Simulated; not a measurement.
## From ZrOs to ZrRu

System: ZrOs (Pm-3m, 2 atoms in the cell).
Method of run 1: DFT PBE, scalar-relativistic, plane waves, PAW, no spin polarisation.
System of run 2: ZrRu (Pm-3m, 2 atoms in the cell).

On run 1: The structure derives from an entry of the Crystallography Open Database. On run 2: The structure was made by swapping elements on the sites of another compound; it need not be a known phase. It belongs to a series of runs on one base structure; here: Os -> Ru on all its sites. Text and figures count atoms from 1; the logs count them from 0 in places.

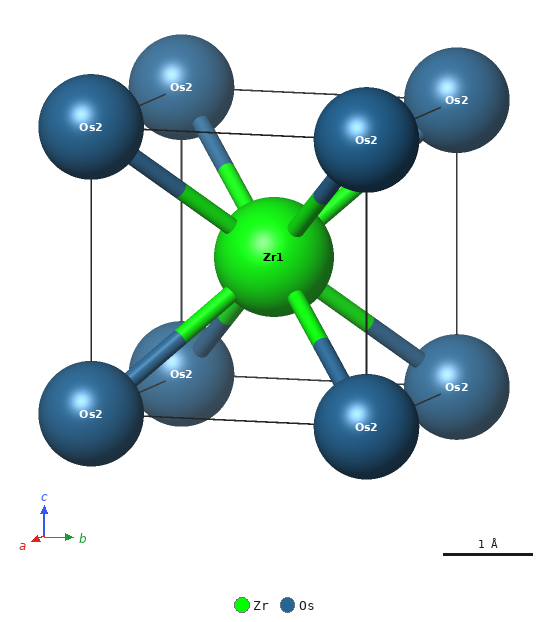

The structure as given in the input (ball-and-stick view of the cell of the calculation, seen slightly off an axis; atoms are numbered from 1 in the order of the input). Near neighbours in the crystal (not all of them lie inside the picture): Zr has 8 Os at 2.83 Å; Os has 8 Zr at 2.83 Å.

**Input, run 1**
```yaml
crystal:
  lattice:
    - [3.263, 0.0, 0.0]
    - [0.0, 3.263, 0.0]
    - [0.0, 0.0, 3.263]
  atoms:
    - { symbol: Zr, position: [0.5, 0.5, 0.5] }
    - { symbol: Os, position: [0.0, 0.0, 0.0] }
basis:
  ecutwfc: 420
kpoints:
  mp_grid: { grid: [6, 6, 6] }
hamiltonian:
  xc: pbe
scf:
  occupations: { method: gaussian, width: 0.1 }
output:
  forces: true
  stress: true
  eigenvalues: true
```

Hardware: 1 thread of an x86-64 CPU, shared host.

**Output, shortened to warnings, some set-up lines, iterations and results (run 1)**
```
Basis set: ecut = 420 eV, 691 PW (Γ), exchange–correlation on 48×48×48 points (8 copies of the dense FFT grid, shifted against one another)
Symmetry: 48 space group operations
k-points: 20 of 216
Initial density: superposition of atomic densities (neutral atoms: chi_scale 0, normalization atom), corrected by the library's trained network
[...]
SCF iter   1: F=—  HF=-15569.398766 eV  |F-HF|=—  |Δ(HF+E_count)|=         —  Δρ=3.79e-3  dr2=8.01e-3  ethr=1.77e-3  ⟨swp⟩=4.0  Hψ=1440  notcnv=0
SCF iter   2: F=—  HF=-15569.398416 eV  |F-HF|=—  |Δ(HF+E_count)|=   3.50e-4  Δρ=1.52e-3  dr2=9.91e-4  ethr=2.86e-5  ⟨swp⟩=1.1  Hψ=522  notcnv=0
SCF iter   3: F=—  HF=-15569.398347 eV  |F-HF|=—  |Δ(HF+E_count)|=   6.92e-5  Δρ=2.17e-4  dr2=6.14e-6  ethr=3.54e-6  ⟨swp⟩=2.0  Hψ=428  notcnv=0
SCF iter   4: F=—  HF=-15569.398345 eV  |F-HF|=—  |Δ(HF+E_count)|=   1.18e-6  Δρ=3.19e-5  dr2=2.99e-7  ethr=2.19e-8  ⟨swp⟩=2.4  Hψ=553  notcnv=0
SCF iter   5: F=-15569.398345 eV  HF=-15569.398345 eV  |F-HF|=5.00e-10  |Δ(HF+E_count)|=   6.15e-8  Δρ=4.12e-6  dr2=2.40e-9  ethr=1.07e-9  ⟨swp⟩=2.0  Hψ=597  notcnv=0
SCF iter   6: F=-15569.398345 eV  HF=-15569.398345 eV  |F-HF|=2.55e-11  |Δ(HF+E_count)|=   1.10e-9  Δρ=6.50e-7  dr2=4.78e-11  ethr=8.58e-12  ⟨swp⟩=1.3  Hψ=1057  notcnv=0
SCF 1 converged in 6 iterations: F = -15569.398345 eV  dr2 = 4.78e-11
SCF converged after 6 iterations
Free energy (F): -15569.398345 eV
Harris-Foulkes:  -15569.398345 eV  (|F-HF|=2.55e-11)
Internal energy: -15569.392267 eV  (E = F + TS)
E sigma→0 (E₀):  -15569.395306 eV
Entropy (-TS):   -0.006078 eV (-3.039 meV/atom)
Fermi energy:    20.058284 eV
--- Per-component energies (eV) ---
  E_band       = -183.129130
  E_kinetic    = 898.849591
  E_local      = -1539.638088  (includes V_loc(G=0)·N_el)
  E_nonlocal   = 76.738653
  E_hartree    = 573.716230
  E_xc         = -429.835510
  E_vxc        = -476.859421  (∫ρ·V_xc dr)
  E_paw        = -11965.541346  (= ΣΔE_a)
  E_vpaw       = -289.652152  (= ΣTr[D̂ρ^β])
  E_aug_tail   = -0.000049  (compensation charges beyond the density's cutoff)
  E_ewald      = -3183.681749
  E_smearing   = -0.006078  (= −TS)
  E_closure    = -0.000000  (closes the sum)
  Σ components = -15569.398345   (vs F -15569.398345, Δ=0.00e0)
--- Forces (eV/Å), atoms counted from 1 ---
  atom   1  Zr     0.00000000     0.00000000    -0.00000000
  atom   2  Os    -0.00000000    -0.00000000     0.00000000
  max |Σ_I F_I| component: 2.42e-29 eV/Å
--- Stress (GPa, compression-positive) ---
        4.064886       0.000000       0.000000
       -0.000000       4.064886      -0.000000
        0.000000       0.000000       4.064886
  P = ⅓ Tr σ = 4.0649 GPa (40.649 kbar)
```

The input of run 2 differs as follows (lines with − go, lines with + come):
```diff
-    - [3.263, 0.0, 0.0]
-    - [0.0, 3.263, 0.0]
-    - [0.0, 0.0, 3.263]
+    - [3.2964545292, 0.0, 0.0]
+    - [0.0, 3.2964545292, 0.0]
+    - [0.0, 0.0, 3.2964545292]
-    - { symbol: Os, position: [0.0, 0.0, 0.0] }
+    - { symbol: Ru, position: [0.0, 0.0, 0.0] }
```

Predict how the results change.

The total energies belong to different systems, so their difference says nothing on which is more stable or more accurate. The pressure goes from 4.06 to −4.23 GPa. The volume per atom goes from 17.37 to 17.91 Å³. The number of SCF iterations is the same. The plane waves at Γ go from 691 to 739.

**Output, shortened to warnings, some set-up lines, iterations and results (run 2)**
```
Basis set: ecut = 420 eV, 739 PW (Γ), exchange–correlation on 48×48×48 points (8 copies of the dense FFT grid, shifted against one another)
Symmetry: 48 space group operations
k-points: 20 of 216
Initial density: superposition of atomic densities (neutral atoms: chi_scale 0, normalization atom), corrected by the library's trained network
[...]
SCF iter   1: F=—  HF=-10063.762916 eV  |F-HF|=—  |Δ(HF+E_count)|=         —  Δρ=4.24e-3  dr2=6.84e-3  ethr=1.77e-3  ⟨swp⟩=4.8  Hψ=1452  notcnv=0
SCF iter   2: F=—  HF=-10063.763063 eV  |F-HF|=—  |Δ(HF+E_count)|=   1.47e-4  Δρ=2.35e-3  dr2=2.45e-3  ethr=2.44e-5  ⟨swp⟩=2.1  Hψ=609  notcnv=0
SCF iter   3: F=—  HF=-10063.762920 eV  |F-HF|=—  |Δ(HF+E_count)|=   1.43e-4  Δρ=2.55e-4  dr2=1.09e-5  ethr=8.76e-6  ⟨swp⟩=2.0  Hψ=418  notcnv=0
SCF iter   4: F=—  HF=-10063.762930 eV  |F-HF|=—  |Δ(HF+E_count)|=   1.05e-5  Δρ=7.34e-5  dr2=2.11e-6  ethr=3.89e-8  ⟨swp⟩=2.1  Hψ=644  notcnv=0
SCF iter   5: F=—  HF=-10063.762930 eV  |F-HF|=—  |Δ(HF+E_count)|=   2.91e-7  Δρ=2.70e-5  dr2=2.64e-7  ethr=7.52e-9  ⟨swp⟩=2.5  Hψ=615  notcnv=0
SCF iter   6: F=-10063.762930 eV  HF=-10063.762930 eV  |F-HF|=8.97e-9  |Δ(HF+E_count)|=   4.83e-8  Δρ=5.44e-6  dr2=1.04e-8  ethr=3.57e-10  ⟨swp⟩=3.8  Hψ=1055  notcnv=0
SCF 1 converged in 6 iterations: F = -10063.762930 eV  dr2 = 1.04e-8
SCF converged after 6 iterations
Free energy (F): -10063.762930 eV
Harris-Foulkes:  -10063.762930 eV  (|F-HF|=8.97e-9)
Internal energy: -10063.754855 eV  (E = F + TS)
E sigma→0 (E₀):  -10063.758892 eV
Entropy (-TS):   -0.008075 eV (-4.037 meV/atom)
Fermi energy:    18.180325 eV
--- Per-component energies (eV) ---
  E_band       = -185.787649
  E_kinetic    = 848.475977
  E_local      = -2108.502481  (includes V_loc(G=0)·N_el)
  E_nonlocal   = 423.017516
  E_hartree    = 692.303662
  E_xc         = -352.580983
  E_vxc        = -430.549929  (∫ρ·V_xc dr)
  E_paw        = -6415.096674  (= ΣΔE_a)
  E_vpaw       = -302.840867  (= ΣTr[D̂ρ^β])
  E_aug_tail   = -0.000161  (compensation charges beyond the density's cutoff)
  E_ewald      = -3151.371710
  E_smearing   = -0.008075  (= −TS)
  E_closure    = -0.000000  (closes the sum)
  Σ components = -10063.762930   (vs F -10063.762930, Δ=0.00e0)
--- Forces (eV/Å), atoms counted from 1 ---
  atom   1  Zr     0.00000000    -0.00000000    -0.00000000
  atom   2  Ru     0.00000000    -0.00000000    -0.00000000
  max |Σ_I F_I| component: 4.84e-29 eV/Å
--- Stress (GPa, compression-positive) ---
       -4.233080      -0.000000       0.000000
        0.000000      -4.233080      -0.000000
        0.000000      -0.000000      -4.233080
  P = ⅓ Tr σ = -4.2331 GPa (-42.331 kbar)
```

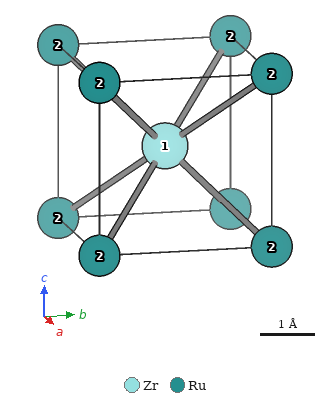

The input structure of run 2 (ball-and-stick view of the cell of the calculation, seen slightly off an axis; atoms are numbered from 1 in the order of the input).

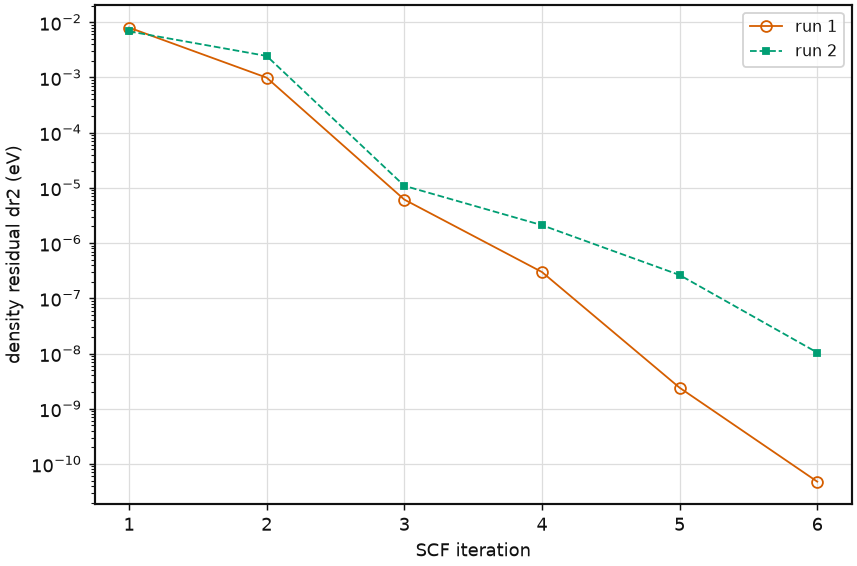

Convergence of the two runs: density residual dr2 against the SCF iteration. Run 1 takes 6 iterations in all, and run 2 takes 6.

**The two runs side by side**

| quantity | run 1 | run 2 |
| --- | --- | --- |
| outcome | converged | converged |
| free energy per atom (eV) | −7784.6992 | −5031.8815 |
| energy per atom, smearing taken to zero (eV) | −7784.6977 | −5031.8794 |
| gap on the mesh (eV) | 0.00 | 0.00 |
| pressure (GPa) | 4.06 | −4.23 |
| volume per atom (Å³) | 17.37 | 17.91 |
| largest force (eV/Å) | 0.000 | 0.000 |
| SCF iterations | 6 | 6 |
| irreducible k-points | 20 | 20 |
| plane waves at Γ | 691 | 739 |
| wall time (shared host) | 0.6 s | 0.59 s |

For run 1: Spin–orbit coupling is left out, which matters for Os.
